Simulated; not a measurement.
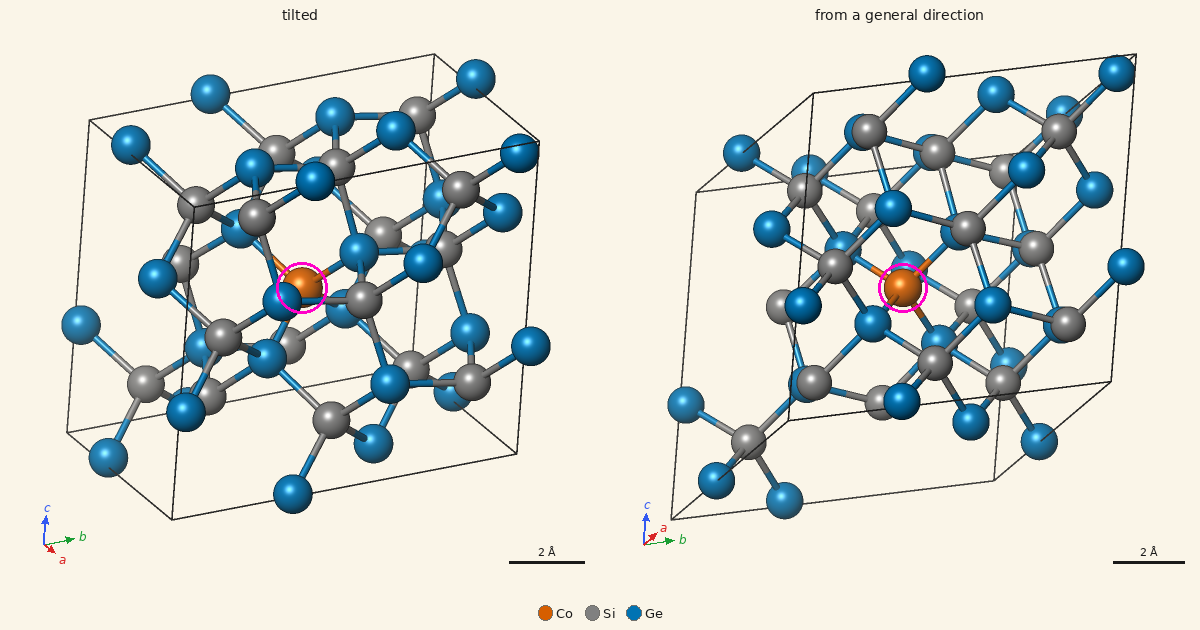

The crystal in a ball-and-stick representation, seen slightly off an axis and from a general direction. The parallelepiped is the supercell. The host is SiGe, in a cell of 36 sites, and the cell carries a charge of +1. A ring marks the defect's site.

**What defect is present?**

Cobalt on a silicon site (a substitutional impurity). It is bonded to four Ge in a tetrahedral arrangement at about 2.3 Å.

Run with DFT PBE, scalar-relativistic, plane waves, PAW and these settings: a kinetic-energy cutoff of 420 eV, k-mesh 2×2×2, Gaussian smearing of 0.02 eV, collinear spins.

**Is the defect magnetic?**

No net moment in this solution.

The atoms were relaxed in the host's cell with the program, DFT PBE, scalar-relativistic, plane waves, PAW.

The PBE relaxation behind this (36 atoms in its input) took 3 min on 4 threads of Intel Xeon Platinum 8259CL (Skylake/Cascade Lake), with a peak memory of 3.5 GiB. The machine was shared, so the time is rough. The program was a development build.
